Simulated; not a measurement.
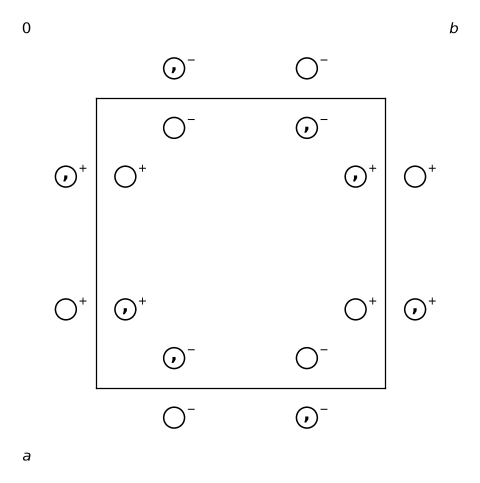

General positions of a space group, projected down c, computed from the operations of a computed or model structure of composition Zn2SeS.

A circle is a general position, a comma marks the mirror image, + and − with a fraction give the height (along the projection axis: ½+ is ½ plus the coordinate, − is its negative), and a split circle stands for two positions above each other.

### Which space group is it?

No. 115, P-4m2; primitive tetragonal, point group -42m, 8 general positions a cell.

### Write the general positions (in any order).

x, y, z
y, −x, −z
−x, −y, z
−y, x, −z
−x, y, z
−y, −x, −z
x, −y, z
y, x, −z

The LDA single point behind this (4 atoms in its input) took 7.4 s on one thread (processor not recorded). The program was a development build.
